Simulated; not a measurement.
# ZrS$_{2}$: one change and its effect

System: ZrS$_{2}$ (P-3m1, 3 atoms in the cell).
Method of run A: Kohn-Sham DFT of a periodic cell, PBE, built-in PAW, no spin polarisation.

The structure derives from a Materials Project entry. Text and figures count atoms from 1; the logs count them from 0 in places.

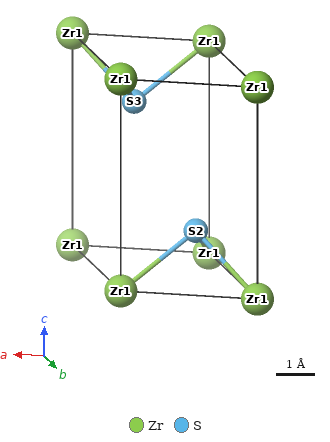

**Figure 1.** The input geometry (ball-and-stick view of the cell of the calculation, seen at an oblique angle; atoms are numbered from 1 in the order of the input).

**Input file, run A**
```yaml
crystal:
  lattice:
    - [3.6913825498, 0.0, 0.0]
    - [-1.8456912749, 3.1968310632, 0.0]
    - [0.0, 0.0, 6.04107701]
  atoms:
    - { symbol: Zr, position: [0.0, 0.0, 0.0] }
    - { symbol: S, position: [0.3333333333, 0.6666666667, 0.23790997] }
    - { symbol: S, position: [0.6666666667, 0.3333333333, 0.76209003] }
hamiltonian:
  xc: pbe
  pseudopotentials: { kind: paw }
kpoints:
  mp_grid: { grid: [8, 8, 5] }
scf:
  occupations: { method: fermi_dirac, width: 0.05 }
output:
  forces: true
  stress: true
relax:
  f_tol: 0.01
  max_steps: 40
  cell: { stress_tol: 0.05 }
```

Launched with:
```bash
dft run input.yaml --threads 2 --pin off --max-ram 5632MiB --backend cpu --events-out ev --progress --plain --runs-dir out
```

Hardware: 2 threads of Intel Xeon @ 2.50GHz (Skylake/Cascade Lake), 189 GiB of memory available, shared host.

**Output, shortened to warnings, some set-up lines, iterations and results (run A)**
```
Basis set: ecut = 420 eV, 1389 PW (Γ), exchange–correlation on 50×50×90 points (8 copies of the dense FFT grid, shifted against one another)
Symmetry: 12 space group operations
k-points: 40 of 320
Initial density: superposition of atomic densities (neutral atoms: chi_scale 0, normalization atom), corrected by the library's trained network
[...]
SCF iter   1: F=—  HF=-5992.636564 eV  |F-HF|=—  |Δ(HF+E_count)|=         —  Δρ=1.25e-3  dr2=1.73e-3  ethr=1.77e-3  ⟨swp⟩=5.7  Hψ=3540  notcnv=0
SCF iter   2: F=—  HF=-5992.635868 eV  |F-HF|=—  |Δ(HF+E_count)|=   6.96e-4  Δρ=6.54e-4  dr2=3.44e-4  ethr=7.19e-6  ⟨swp⟩=2.0  Hψ=1273  notcnv=0
SCF iter   3: F=—  HF=-5992.636077 eV  |F-HF|=—  |Δ(HF+E_count)|=   2.09e-4  Δρ=1.72e-4  dr2=2.26e-5  ethr=1.43e-6  ⟨swp⟩=2.0  Hψ=884  notcnv=0
SCF iter   4: F=—  HF=-5992.636094 eV  |F-HF|=—  |Δ(HF+E_count)|=   1.70e-5  Δρ=5.62e-5  dr2=3.34e-6  ethr=9.40e-8  ⟨swp⟩=2.0  Hψ=862  notcnv=0
SCF iter   5: F=—  HF=-5992.636097 eV  |F-HF|=—  |Δ(HF+E_count)|=   2.94e-6  Δρ=1.31e-5  dr2=2.43e-7  ethr=1.39e-8  ⟨swp⟩=2.0  Hψ=909  notcnv=0
[... 70 lines ...]
SCF iter   2: F=—  HF=-5992.652286 eV  |F-HF|=—  |Δ(HF+E_count)|=   1.99e-5  Δρ=9.78e-6  dr2=6.90e-9  ethr=1.13e-10  ⟨swp⟩=2.5  Hψ=1142  notcnv=0
SCF iter   3: F=—  HF=-5992.652287 eV  |F-HF|=—  |Δ(HF+E_count)|=   1.10e-6  Δρ=6.55e-7  dr2=1.55e-10  ethr=2.88e-11  ⟨swp⟩=2.0  Hψ=1120  notcnv=0
SCF iter   4: F=-5992.652287 eV  HF=-5992.652287 eV  |F-HF|=1.55e-11  |Δ(HF+E_count)|=  7.99e-10  Δρ=2.02e-7  dr2=1.84e-11  ethr=1.00e-12  ⟨swp⟩=7.0  Hψ=3176  notcnv=0
SCF 10 converged in 4 iterations: F = -5992.652287 eV  dr2 = 1.84e-11
relax step  10: F+E_penalty+E_count = -5992.65228739 eV  Δ(F+E_penalty+E_count) = -1.157e-4 eV  max|allowed force component| = 9.118e-4 eV/Å  Δτ_max = 0.0000 Å  P = +0.005 …
basis re-selected at this cell: Δ(F+E_penalty+E_count) = -1.157e-4 eV, ΔP = -0.000 GPa vs the last step (what re-selecting the basis moved, of the pressure what is left beyond the Pulay correction that the steps carried, after the strain that the cell walked since its last selection, with what the …
SCF converged after 4 iterations
Free energy (F): -5992.652287 eV
Harris-Foulkes:  -5992.652287 eV  (|F-HF|=1.55e-11)
Internal energy: -5992.652287 eV  (E = F + TS)
E sigma→0 (E₀):  -5992.652287 eV
Entropy (-TS):   -0.000001 eV (-0.000 meV/atom)
Fermi energy:    5.578151 eV
--- Per-component energies (eV) ---
  E_band       = -210.519386
  E_kinetic    = 545.627002
  E_local      = -1709.847921  (includes V_loc(G=0)·N_el)
  E_nonlocal   = 134.495464
  E_hartree    = 637.357703
  E_xc         = -356.452277
  E_vxc        = -366.369895  (∫ρ·V_xc dr)
  E_paw        = -4153.773854  (= ΣΔE_a)
  E_vpaw       = -89.139524  (= ΣTr[D̂ρ^β])
  E_aug_tail   = 0.000027  (compensation charges beyond the density's cutoff)
  E_ewald      = -1090.058431
  E_smearing   = -0.000001  (= −TS)
  E_closure    = -0.000000  (closes the sum)
  Σ components = -5992.652287   (vs F -5992.652287, Δ=0.00e0)
--- Forces (eV/Å), atoms counted from 1 ---
  atom   1  Zr     0.00000000     0.00000000     0.00000000
  atom   2  S      0.00000000    -0.00000000     0.00091182
  atom   3  S     -0.00000000     0.00000000    -0.00091182
  max |Σ_I F_I| component: 1.85e-17 eV/Å
--- Stress (GPa, compression-positive) ---
        0.001959       0.000000       0.000000
       -0.000000       0.001959       0.000000
        0.000000       0.000000       0.009655
  P = ⅓ Tr σ = 0.0045 GPa (0.045 kbar)
--- Relaxed structure (8 steps of the walk, 8 accepted, 2 SCFs on fresh bases) ---
  F+E_penalty+E_count = -5992.65228739 eV   max|allowed force component| = 9.118e-4 eV/Å   (the final SCF, on the basis selected at the relaxed cell)
  cell:  # Å, volume = 79.5003 Å³
    - [3.685979300498629, 0.0, 0.0]
    - [-1.8429896502493146, 3.1921517120554084, -2.850933122769354e-32]
    - [0.0, -5.387430929094403e-32, 6.756665016614275]
  atoms:
[...]
```

Run B used a changed input.

**The two runs side by side**

| quantity | run A | run B |
| --- | --- | --- |
| outcome | converged | converged |
| free energy per atom (eV) | −1997.5508 | −1940.4246 |
| pressure (GPa) | 0.00 | −0.01 |
| volume per atom (Å³) | 26.50 | 21.11 |
| largest force (eV/Å) | 0.001 | 0.001 |
| SCF iterations | 60 | 34 |
| irreducible k-points | 40 | 40 |
| wall time (shared host) | 33 s | 22 s |

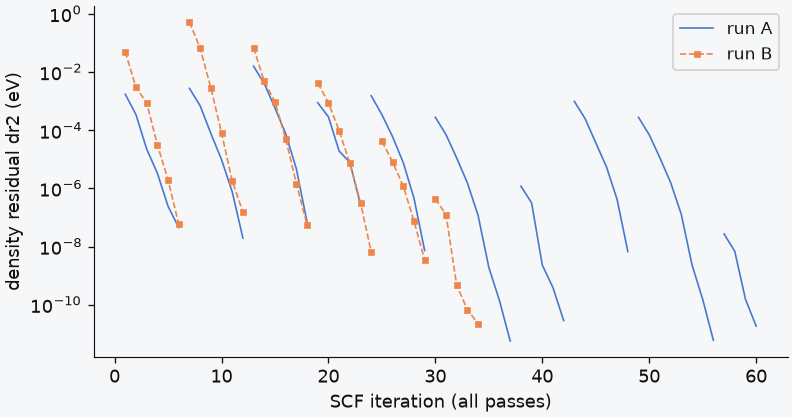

**Figure 2.** Convergence of the two runs: density residual dr2 against the SCF iteration. A break in a curve parts two SCF passes. Run A takes 60 iterations in all, and run B takes 34.

What was changed in the input?

The change (lines with − go, lines with + come):
```diff
-  xc: pbe
+  xc: lda
```

The total energies belong to different methods, so their difference says nothing on which is more stable or more accurate. The volume per atom goes from 26.50 to 21.11 Å³. The functional changes from PBE to LDA. The SCF takes 34 iterations over all geometry steps against 60. On the same kind of shared host run B took about 0.65 times as long.

**Output, shortened to warnings, some set-up lines, iterations and results (run B)**
```
Basis set: ecut = 420 eV, 1389 PW (Γ)
Symmetry: 12 space group operations
k-points: 40 of 320
Initial density: superposition of atomic densities (neutral atoms: chi_scale 0, normalization atom), corrected by the library's trained network
[...]
SCF iter   1: F=—  HF=-5821.199104 eV  |F-HF|=—  |Δ(HF+E_count)|=         —  Δρ=6.64e-3  dr2=5.02e-2  ethr=1.77e-3  ⟨swp⟩=5.4  Hψ=3530  notcnv=0
SCF iter   2: F=—  HF=-5821.190040 eV  |F-HF|=—  |Δ(HF+E_count)|=   9.06e-3  Δρ=2.88e-3  dr2=2.98e-3  ethr=2.09e-4  ⟨swp⟩=2.0  Hψ=1112  notcnv=0
SCF iter   3: F=—  HF=-5821.189578 eV  |F-HF|=—  |Δ(HF+E_count)|=   4.62e-4  Δρ=1.35e-3  dr2=8.72e-4  ethr=1.24e-5  ⟨swp⟩=1.0  Hψ=640  notcnv=0
SCF iter   4: F=—  HF=-5821.189469 eV  |F-HF|=—  |Δ(HF+E_count)|=   1.09e-4  Δρ=1.58e-4  dr2=3.19e-5  ethr=3.63e-6  ⟨swp⟩=1.8  Hψ=829  notcnv=0
SCF iter   5: F=—  HF=-5821.189473 eV  |F-HF|=—  |Δ(HF+E_count)|=   4.11e-6  Δρ=4.45e-5  dr2=1.97e-6  ethr=1.33e-7  ⟨swp⟩=2.8  Hψ=1103  notcnv=0
[... 36 lines ...]
SCF iter   3: F=—  HF=-5821.273787 eV  |F-HF|=—  |Δ(HF+E_count)|=   1.77e-7  Δρ=7.49e-7  dr2=4.58e-10  ethr=5.11e-10  ⟨swp⟩=1.0  Hψ=640  notcnv=0
SCF iter   4: F=—  HF=-5821.273787 eV  |F-HF|=—  |Δ(HF+E_count)|=  1.30e-10  Δρ=3.40e-7  dr2=6.73e-11  ethr=1.00e-12  ⟨swp⟩=6.4  Hψ=3095  notcnv=0
SCF iter   5: F=-5821.273787 eV  HF=-5821.273787 eV  |F-HF|=1.55e-11  |Δ(HF+E_count)|=  5.46e-12  Δρ=1.19e-7  dr2=2.22e-11  ethr=1.00e-12  ⟨swp⟩=5.3  Hψ=2654  notcnv=0
SCF 6 converged in 5 iterations: F = -5821.273787 eV  dr2 = 2.22e-11
relax step   6: F+E_penalty+E_count = -5821.27378697 eV  Δ(F+E_penalty+E_count) = +6.666e-4 eV  max|allowed force component| = 6.453e-4 eV/Å  Δτ_max = 0.0000 Å  P = -0.008 …
basis re-selected at this cell: Δ(F+E_penalty+E_count) = +6.666e-4 eV, ΔP = -0.006 GPa vs the last step (what re-selecting the basis moved, of the pressure what is left beyond the Pulay correction that the steps carried, after the strain that the cell walked since its last selection, with what the …
SCF converged after 5 iterations
Free energy (F): -5821.273787 eV
Harris-Foulkes:  -5821.273787 eV  (|F-HF|=1.55e-11)
Internal energy: -5821.273691 eV  (E = F + TS)
E sigma→0 (E₀):  -5821.273739 eV
Entropy (-TS):   -0.000096 eV (-0.032 meV/atom)
Fermi energy:    8.279058 eV
--- Per-component energies (eV) ---
  E_band       = -146.902831
  E_kinetic    = 549.922419
  E_local      = -1205.648903  (includes V_loc(G=0)·N_el)
  E_nonlocal   = 141.051007
  E_hartree    = 414.825302
  E_xc         = -354.619352
  E_vxc        = -368.139279  (∫ρ·V_xc dr)
  E_paw        = -3986.194276  (= ΣΔE_a)
  E_vpaw       = -93.738826  (= ΣTr[D̂ρ^β])
  E_aug_tail   = 0.000025  (compensation charges beyond the density's cutoff)
  E_ewald      = -1381.286709
  E_core_change = 0.676796  (= ΣΔE_core)
  E_smearing   = -0.000096  (= −TS)
  E_closure    = 0.000000  (closes the sum)
  Σ components = -5821.273787   (vs F -5821.273787, Δ=0.00e0)
--- Forces (eV/Å), atoms counted from 1 ---
  atom   1  Zr     0.00000000    -0.00000000     0.00000000
  atom   2  S     -0.00000000     0.00000000     0.00064531
  atom   3  S      0.00000000    -0.00000000    -0.00064531
  max |Σ_I F_I| component: 1.85e-17 eV/Å
--- Stress (GPa, compression-positive) ---
       -0.005095       0.000000       0.000000
       -0.000000      -0.005095      -0.000000
        0.000000      -0.000000      -0.015111
  P = ⅓ Tr σ = -0.0084 GPa (-0.084 kbar)
--- Relaxed structure (5 steps of the walk, 5 accepted, 1 SCFs on fresh bases) ---
  F+E_penalty+E_count = -5821.27378697 eV   max|allowed force component| = 6.453e-4 eV/Å   (the final SCF, on the basis selected at the relaxed cell)
  cell:  # Å, volume = 63.3308 Å³
    - [3.5964427080350005, 0.0, 0.0]
    - [-1.7982213540175003, 3.1146107484136114, -1.9674408269111428e-32]
[...]
```
